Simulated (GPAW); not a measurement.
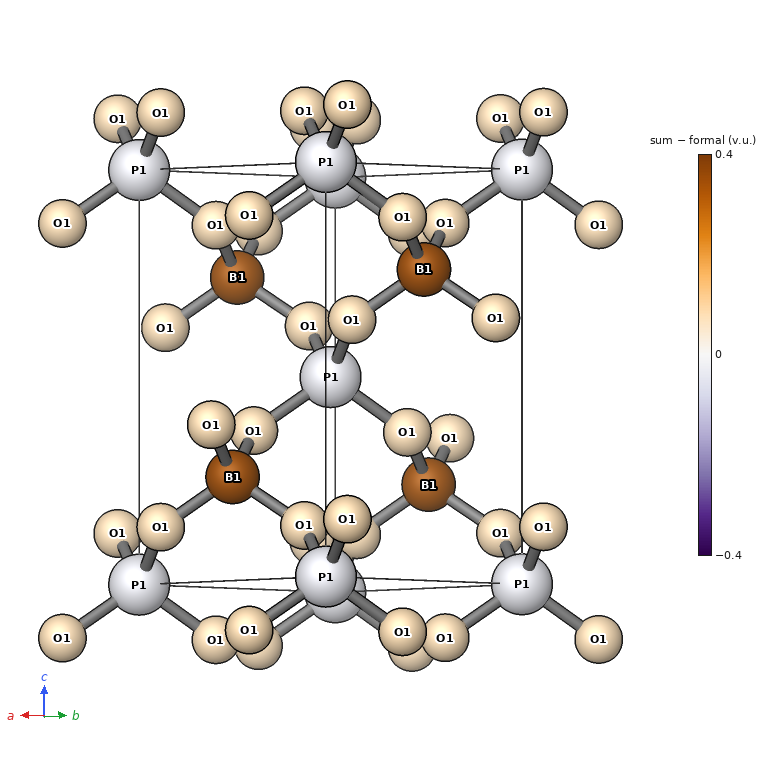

Atoms of BPO$_{4}$ (I-4) coloured by their computed bond-valence sum less the size of their formal valence (view from a free direction).

Bond valence s = exp((R0 − d)/b), R0 fitted to published crystal structures with b = 0.37 Å; R0 in Å: P5+–O 1.614; B3+–O 1.365.

Source of the atomic positions: an entry of the Crystallography Open Database, as set up for an electronic-structure calculation.

```yaml
crystal:
  lattice:
    - [4.33200, 0.00000, 0.00000]
    - [0.00000, 4.33200, 0.00000]
    - [0.00000, 0.00000, 6.64000]
  atoms:
    - { symbol: P, position: [0.00000, 0.00000, 0.00000] }
    - { symbol: O, position: [0.24000, 0.63800, 0.36900] }
    - { symbol: O, position: [0.86200, 0.74000, 0.13100] }
    - { symbol: O, position: [0.76000, 0.36200, 0.36900] }
    - { symbol: O, position: [0.13800, 0.26000, 0.13100] }
    - { symbol: B, position: [0.00000, 0.50000, 0.25000] }
    - { symbol: P, position: [0.50000, 0.50000, 0.50000] }
    - { symbol: O, position: [0.74000, 0.13800, 0.86900] }
    - { symbol: O, position: [0.36200, 0.24000, 0.63100] }
    - { symbol: O, position: [0.26000, 0.86200, 0.86900] }
    - { symbol: O, position: [0.63800, 0.76000, 0.63100] }
    - { symbol: B, position: [0.50000, 0.00000, 0.75000] }
```

Site labels: P1 at 0.000, 0.000, 0.000; O1 at 0.240, 0.638, 0.369; B1 at 0.000, 0.500, 0.250.

Q: Which site departs most from its formal valence?

A: B1, whose sum is 3.35 against 3: it is overbonded, its bonds being short for the ion.

Q: Give the sums of all sites.

A:
| site | x, y, z | formal valence | bond-valence sum | difference |
| --- | --- | --- | --- | --- |
| P1 | 0.000, 0.000, 0.000 | +5 | 4.97 | -0.03 |
| O1 | 0.240, 0.638, 0.369 | −2 | 2.08 | 0.08 |
| B1 | 0.000, 0.500, 0.250 | +3 | 3.35 | 0.35 |

Q: Is the structure strained by this measure?

A: The global instability index (root mean square of the differences over all atoms) is 0.16 v.u.: moderate strain, common in real structures. The cell was not relaxed for this table, and a volume that is off by a few per cent shifts all sums together.

Cost: the PBE single point behind this (6 atoms in its input) took 3.1 min of wall time on one thread of Arm Neoverse V2. The host was shared with other jobs, which can slow a run.
